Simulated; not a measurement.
# NaNiO2: how the settings move a single-point run

How sensitive is a single-point run of NaNiO2 to its settings? A reference run comes first, then one run with altered input.

Computed with an electronic-structure code (reference: DFT, PBE, PAW with the program's default frozen-core files, scalar-relativistic, unless a step's input says otherwise).

## Step 1: The system as given

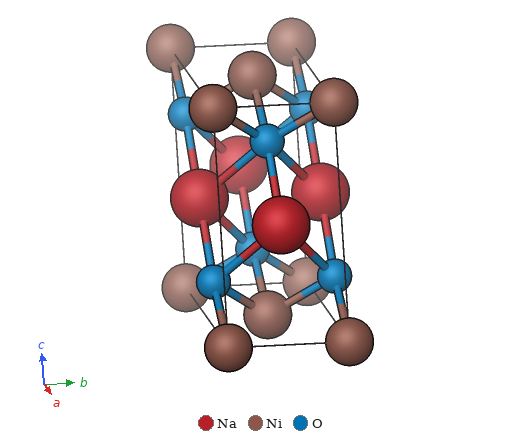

Start, viewed slightly off an axis; sodium red, nickel brown, oxygen blue. Atoms on the faces are drawn again on the opposite ones. The cell drawn here is the conventional one.

Cell or atoms stand a little off a more symmetric structure (R-3m at a tolerance of 0.3 Å), so results at this geometry aren't those of that ideal crystal.

As a file:

```cif
data_structure
_symmetry_space_group_name_H-M 'P 1'
_symmetry_Int_Tables_number 1
_cell_length_a 2.8761
_cell_length_b 2.8761
_cell_length_c 5.3159
_cell_angle_alpha 107.974
_cell_angle_beta 107.974
_cell_angle_gamma 56.435
_cell_volume 34.32
loop_
_atom_site_label
_atom_site_type_symbol
_atom_site_fract_x
_atom_site_fract_y
_atom_site_fract_z
_atom_site_occupancy
Na1 Na 0.50000 0.50000 0.50000 1
Ni1 Ni 0.00000 0.00000 0.00000 1
O1 O 0.27800 0.27800 0.79500 1
O2 O 0.72200 0.72200 0.20500 1
```

## Step 2: The reference run

input.yaml reads:

```yaml
crystal:
  lattice:
    - [2.5343311626, -1.3598850141, 0.0]
    - [2.5343311626, 1.3598850141, 0.0]
    - [-1.861672372, 0.0, 4.9792689409]
  atoms:
    - { symbol: Na, position: [0.5, 0.5, 0.5] }
    - { symbol: Ni, position: [0.0, 0.0, 0.0] }
    - { symbol: O, position: [0.278, 0.278, 0.795] }
    - { symbol: O, position: [0.722, 0.722, 0.205] }
kpoints:
  mp_grid: { grid: [12, 12, 6] }
scf:
  occupations: { method: fermi_dirac, width: 0.03 }
  lower_state_search: "off"
hamiltonian:
  xc: pbe
  pseudopotentials: { kind: paw }
output:
  forces: true
  stress: true
  eigenvalues: true
```

Launch:

```console
dft run input.yaml --threads 2 --pin off --max-ram 6144MiB --backend cpu --events-out ev --progress --plain --runs-dir out
```

Excerpt of the output:

```text
[...]
Basis set: ecut = 420 eV, 655 PW (Γ), exchange–correlation on 40×40×72 points (8 copies of the dense FFT grid, shifted against one another)
[...]
k-points: 242 of 864
[...]
SCF iter   1: F=—  HF=-8459.839257 eV  |F-HF|=—  |Δ(HF+E_count)|=         —  Δρ=2.21e-2  dr2=3.63e-2  ethr=1.77e-3  ⟨swp⟩=5.5  Hψ=22449  notcnv=0
preconditioner: auto → LDOS  [metal: Δε(μ)=0.001 eV  Ē_g=16.623 eV  σ=0.030 eV  W_gap=0.01  n_scr=16 (ndim 8)  ℏωp=34.1 eV  f_vac=0.036  D(μ)=5.40/eV (n_scr^D=102)  β→1.0]
SCF iter   2: F=—  HF=-8459.835701 eV  |F-HF|=—  |Δ(HF+E_count)|=   3.56e-3  Δρ=1.68e-2  dr2=2.78e-2  ethr=9.30e-5  ⟨swp⟩=2.7  Hψ=13312  notcnv=0
[...]
SCF iter   8: F=—  HF=-8459.826817 eV  |F-HF|=—  |Δ(HF+E_count)|=   1.16e-6  Δρ=5.68e-5  dr2=5.59e-7  ethr=1.05e-8  ⟨swp⟩=2.3  Hψ=7929  notcnv=0
SCF iter   9: F=-8459.826817 eV  HF=-8459.826817 eV  |F-HF|=1.14e-8  |Δ(HF+E_count)|=   1.80e-8  Δρ=1.16e-5  dr2=3.56e-8  ethr=2.56e-10  ⟨swp⟩=3.7  Hψ=23386  notcnv=0
[...]
SCF converged after 9 iterations
Free energy (F): -8459.826817 eV
[...]
E sigma→0 (E₀):  -8459.819263 eV
[...]
Fermi energy:    12.672511 eV
[...]
  P = ⅓ Tr σ = 30.1444 GPa (301.444 kbar)
[...]
```

Wall time 3.7 s (2 threads of Intel Xeon Platinum 8488C (Sapphire Rapids), shared host); peak memory 0.49 GiB.

## Step 3: Variant: eigensolver.kind davidson, basis.precision f64

input.yaml: that of step 2 with these lines changed.

```diff
@@ -15,2 +15,3 @@
   lower_state_search: "off"
+  eigensolver: { kind: davidson }
 hamiltonian:
@@ -22 +23,3 @@
   eigenvalues: true
+basis:
+  precision: f64
```

Launch:

```console
dft run input.yaml --threads 2 --pin off --max-ram 6144MiB --backend cpu --events-out ev --progress --plain --runs-dir out
```

The log of the run, shortened:

```text
[...]
Pseudopotentials: kind: paw
Pseudopotential: Na, paw, valence charge 9, recommended cutoff 420 eV (normal)
Pseudopotential: Ni, paw, valence charge 18, recommended cutoff 420 eV (normal)
Pseudopotential: O, paw, valence charge 6, recommended cutoff 420 eV (normal)
Functional definition: PBE
[...]
Crystal: 4 atoms, lattice volume = 34.321 Å³
Basis set: ecut = 420 eV, 655 PW (Γ), exchange–correlation on 40×40×72 points (8 copies of the dense FFT grid, shifted against one another)
Bands: 24, of which v1, the nominal top of the filled ones, is band 20 counted from 1 (19 counted from 0)
Symmetry: 4 space group operations
Space group: C2/m (ITA 12), of the structure as read, at distance tolerance 3.2e-5 Å
k-points: 242 of 864
[...]
SCF iter   1: F=—  HF=-8459.840170 eV  |F-HF|=—  |Δ(HF+E_count)|=         —  Δρ=2.21e-2  dr2=3.58e-2  ethr=1.77e-3  ⟨swp⟩=6.3  Hψ=23584  notcnv=0
[...]
SCF iter   9: F=-8459.826817 eV  HF=-8459.826817 eV  |F-HF|=4.42e-8  |Δ(HF+E_count)|=   2.00e-8  Δρ=1.90e-5  dr2=7.68e-8  ethr=1.41e-9  ⟨swp⟩=3.4  Hψ=13029  notcnv=0
[...]
SCF converged after 9 iterations
Free energy (F): -8459.826817 eV
[...]
E sigma→0 (E₀):  -8459.819263 eV
Entropy (-TS):   -0.015108 eV (-3.777 meV/atom)
Fermi energy:    12.672484 eV
[...]
--- Forces (eV/Å), atoms counted from 1 ---
  atom   1  Na     0.00000000     0.00000000     0.00000000
  atom   2  Ni     0.00000000     0.00000000     0.00000000
  atom   3  O     -0.01073432     0.00000000    -0.03370320
  atom   4  O      0.01073432    -0.00000000     0.03370320
[...]
--- Stress (GPa, compression-positive) ---
       30.769223      -0.000000       1.949177
       -0.000000      33.652346      -0.000000
        1.949170      -0.000000      26.012709
  P = ⅓ Tr σ = 30.1448 GPa (301.448 kbar)
--- Band table (eV; the first three rows and the last of 242) ---
  k-point 0: bands = ["-91.9064", "-52.5259", "-52.5048", "-51.8125", "-38.6006", "-10.7771", "-10.3788", "-10.3501", "-8.1736", "-6.0663", "4.8730", "6.4047", "6.7129", "9.6722", "9.8442", "9.9080", "10.0309", "10.0927", "10.8804", "13.0565", "13.6376", "16.9896", "20.4313", "23.0742"]
[...]
```

Run time: 5.9 s. Hardware: 2 threads of Intel Xeon Platinum 8488C (Sapphire Rapids), shared host; peak memory 0.46 GiB.

Energy and cycle count are those of the reference, so the change (solver and arithmetic precision) left the result and the number of cycles as they were. Cost: 5.9 s against 3.7 s.

## Step 4: All runs together

```tsv
run	ending	energy change	pressure (GPa)	gap (eV)	force (eV/Å)	cycles	time
reference	converged	0	30.1	0.00	0.04	9	3.7 s
1: eigensolver.kind davidson, basis.precision f64	converged	0.0 meV/atom	30.1	0.00	0.04	9	5.9 s
```

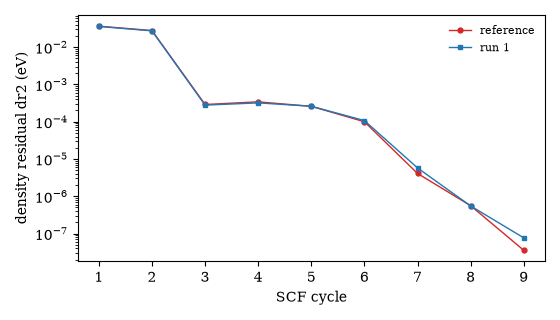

Residual by cycle in the longest SCF loop of each run; runs are numbered as in the table.

Energy and cycle count are those of the reference, so the change (solver and arithmetic precision) left the result and the number of cycles as they were. Cost: 5.9 s against 3.7 s. The structure is not at rest: the sound run finds 30 GPa, so these are no properties of the relaxed crystal. The reference leaves spin out although Ni can carry a moment, so its state need not be the lowest.

No run allows spin polarisation, though the cell holds Ni.
